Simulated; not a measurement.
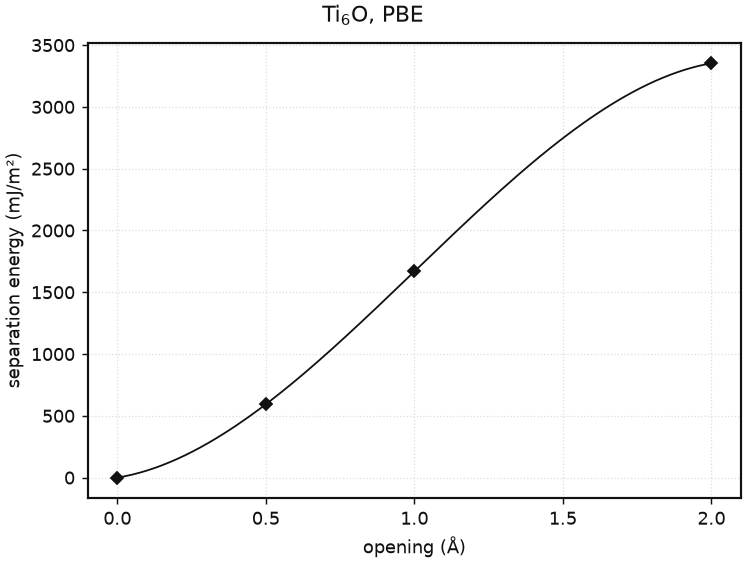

The picture above shows the separation energy against opening for Ti₆O, space group P-31m (No. 162).

The given structure:
```yaml
crystal:
  lattice:
    - [-5.18336, 0.00000, 0.00000]
    - [-2.59168, -4.48892, 0.00000]
    - [0.00000, 0.00000, 9.61900]
  atoms:
    - { symbol: Ti, position: [0.66910, 0.00000, 0.88020] }
    - { symbol: Ti, position: [0.66910, 0.00000, 0.38020] }
    - { symbol: Ti, position: [0.33090, 0.66910, 0.88020] }
    - { symbol: Ti, position: [0.33090, 0.66910, 0.38020] }
    - { symbol: Ti, position: [0.00000, 0.33090, 0.88020] }
    - { symbol: Ti, position: [0.00000, 0.33090, 0.38020] }
    - { symbol: Ti, position: [0.66910, 0.33090, 0.11980] }
    - { symbol: Ti, position: [0.66910, 0.33090, 0.61980] }
    - { symbol: Ti, position: [0.33090, 0.00000, 0.11980] }
    - { symbol: Ti, position: [0.33090, 0.00000, 0.61980] }
    - { symbol: Ti, position: [0.00000, 0.66910, 0.11980] }
    - { symbol: Ti, position: [0.00000, 0.66910, 0.61980] }
    - { symbol: O, position: [0.00000, 0.00000, 0.75000] }
    - { symbol: O, position: [0.00000, 0.00000, 0.25000] }
```

Computed with an electronic-structure code: rigid opening of a crystal across a plane by lengthening cell vector c along the normal, one cut a cell, unrelaxed, by plane-wave density functional theory with PAW datasets, free energies less that of the undisturbed cell; scalar-relativistic. Level: PBE+U, no spin polarisation.

```csv
setting,value
wave cutoff,420 eV
k mesh,9×9×4
occupations,Gaussian
smearing width,0.15 eV
k shift,"(0, 0, 0) (mesh steps)"
start,relaxed
height of the cut,0 (fraction of cell vector c)
```

From this curve and the settings, what does the calculation give for the traction at the same points?

The traction goes from −0.23 GPa at opening 0.0 Å to 8.75 GPa at 2.0 Å, not monotonically, with a high of 21.97 GPa at 1.0 Å.

| opening (Å) | traction (GPa) |
| --- | --- |
| 0.0 | −0.23 |
| 0.5 | 19.07 |
| 1.0 | 21.97 |
| 2.0 | 8.75 |

Limits of the calculation: bands overlap; no spin polarisation, a magnetic state may lie lower.

Time and hardware: 4 of the runs behind this (PBE+U single point; inputs of 14 atoms) needed 61 s to 3.9 min of wall time each, on 2 threads of Arm Neoverse V1. Launch command: `dft run input.yaml --threads 2 --pin off --max-ram 5120MiB --backend cpu --events-out ev --progress --plain --runs-dir out`. The hosts were shared, and the program was a development build.
